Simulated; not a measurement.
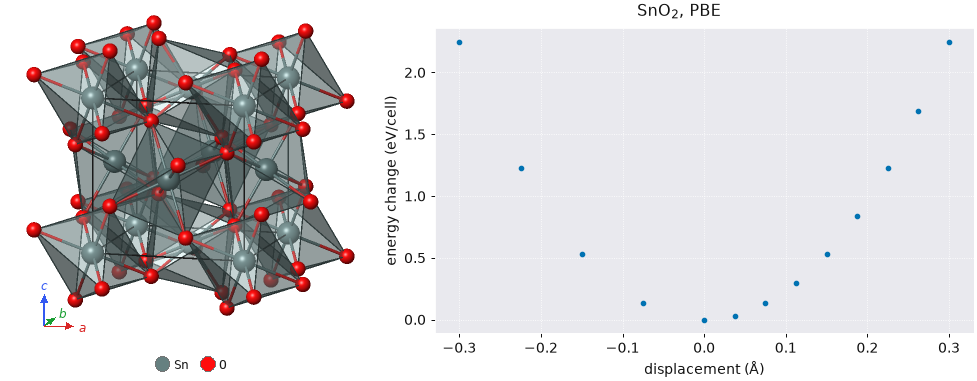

The plot gives the computed energy change against displacement for SnO₂, space group Pa-3 (No. 205). The cell is drawn beside the plot.

Cell as given: a = 5.170 Å, b = 5.170 Å, c = 5.170 Å, α = 90.00°, β = 90.00°, γ = 90.00°; 12 atoms.

Calculation: all atoms of one element of a crystal moved along a line, all else fixed, by plane-wave density functional theory with PAW datasets, free energies less that of the undisturbed cell; scalar-relativistic. Level: PBE, no spin polarisation.

```csv
setting,value
wave cutoff,420 eV
k mesh,8×8×8
occupations,Gaussian
smearing width,0.05 eV
k shift,"(0, 0, 0) (mesh steps)"
start,relaxed
moved element,Sn
direction,"(1, 0, 0) (Cartesian unit vector)"
```

The points at displacement −0.225, −0.075, 0.15 and 0.3 follow from computed ones by symmetry.

The numbers behind the figure:

```tsv
displacement (Å)	energy change (eV/cell)
-0.3000	2.25
-0.2250	1.22
-0.1500	0.53
-0.0750	0.13
0.0000	0.00
0.0375	0.03
0.0750	0.13
0.1125	0.30
0.1500	0.53
0.1875	0.84
0.2250	1.22
0.2625	1.69
0.3000	2.25
```

Time and hardware: 9 of the runs behind this (PBE single point; inputs of 12 atoms) took 12 to 58 s of wall time each (median 43 s), on 4 threads of Intel Xeon at 2.5 GHz (Skylake/Cascade Lake). The hosts were shared, and the program was a development build.
